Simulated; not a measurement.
The structure in question:

```xyz
12
Lattice="2.8741 0.0000 0.0000 -1.4370 2.4890 0.0000 0.0000 0.0000 17.5256" Properties=species:S:1:pos:R:3 pbc="T T T"
Co    0.0000    1.6594    2.9209
Pt    0.0000    0.0000    0.0000
O     1.4370    0.8297    3.8593
O     0.0000    0.0000    1.9826
Co    1.4370    2.4890    8.7628
Pt    1.4370    0.8297    5.8419
O     0.0000    1.6594    9.7011
O     1.4370    0.8297    7.8245
Co    1.4370    0.8297   14.6047
Pt    0.0000    1.6594   11.6837
O     0.0000    0.0000   15.5430
O     0.0000    1.6594   13.6663
```

What does this file describe?

Answer. Chemical formula CoPtO2. Space group R-3m (No. 166), lattice rhombohedral (trigonal R). Type of structure: delafossite (3R) type. The cell holds 12 atoms (3 Co, 3 Pt, 6 O), Z = 3. The neighbours of Co are six O in a distorted octahedral arrangement at 1.91 Å. The coordination shell of Pt holds two O in a linear arrangement at 1.98 Å. Each O is bonded to three Co and one Pt in a distorted tetrahedral arrangement (1.91 Å to Co, 1.98 Å to Pt). Some metal-metal contacts may not be counted. The bonds build a three-dimensional framework.

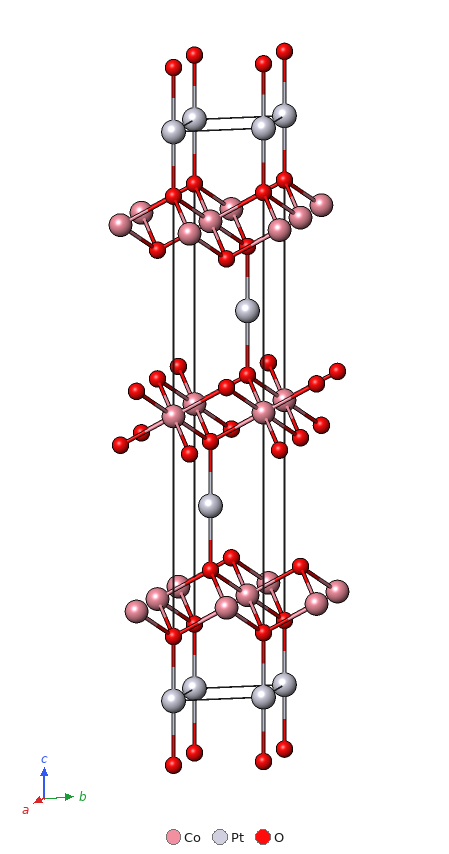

We look at a ball-and-stick model of the crystal slightly off an axis. The outline marks the conventional unit cell. Atoms just outside the outline that bond to atoms inside are added. Colours: cobalt pink, platinum light grey, oxygen red.

The initial geometry was a structure listed in the Materials Project. It was relaxed with DFT PBE, scalar-relativistic, plane waves, PAW under a constraint or pressure on the cell, so some stress remains.

Timing: the PBE cell relaxation behind this (12 atoms in its input) needed 13 min of wall time on one thread of Intel Xeon at 2.5 GHz (Skylake/Cascade Lake), with a peak memory of 0.91 GiB. Command: `dft run input.yaml --threads 1 --pin off --max-ram 2560MiB --backend cpu --events-out ev --progress --plain --runs-dir out`. The host was shared, and the program was a development build.
